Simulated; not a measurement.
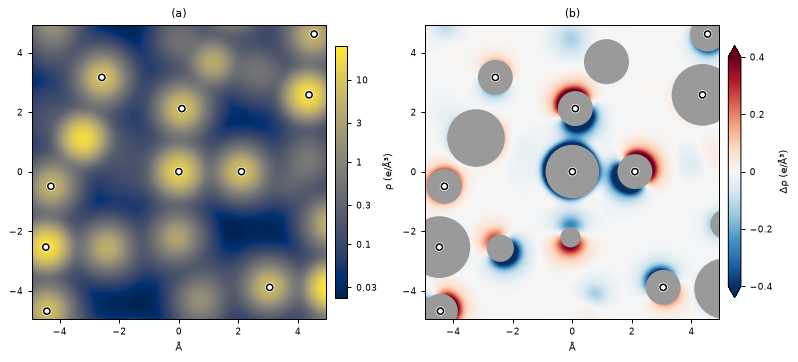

A point defect in HfO2, in a 48-site supercell (relaxed): (a) valence pseudo-density and (b) its difference from the perfect crystal, on a plane through the defect site (centre) and two of its neighbours; periodic copies of the defect may show near the edges. Circles mark nuclei; grey discs cover the cores in (b).

Host space group P2_1/c; k mesh 2×2×2, Gaussian smearing of 0.05 eV; spin-polarised. Periodic copies of the defect are only 8.5 Å apart, so its states may overlap. The defect started at one place with small seeded moments; other sites and spin states weren't tried.

These are results of an electronic-structure code, DFT PBE, scalar-relativistic, plane waves, PAW, not measurements.

> Which defect is it: a hafnium vacancy, an oxygen vacancy or In on a hafnium site?

In on a hafnium site: the site holds an atom whose density differs from that of its host twins. Counted by group (filled d shells left out), the cell holds 1 valence electron fewer than the perfect one, and no moment. The electron count is odd, yet no moment remains: both spins share partly filled bands (by smearing, or filled at some k-points only), which isn't shown to be the ground state.

Run times: 5.7 min (neutral defect) and 31 s (perfect supercell), on 4 threads of Intel(R) Xeon(R) Platinum 8259CL CPU @ 2.50GHz (Skylake/Cascade Lake) (shared host).
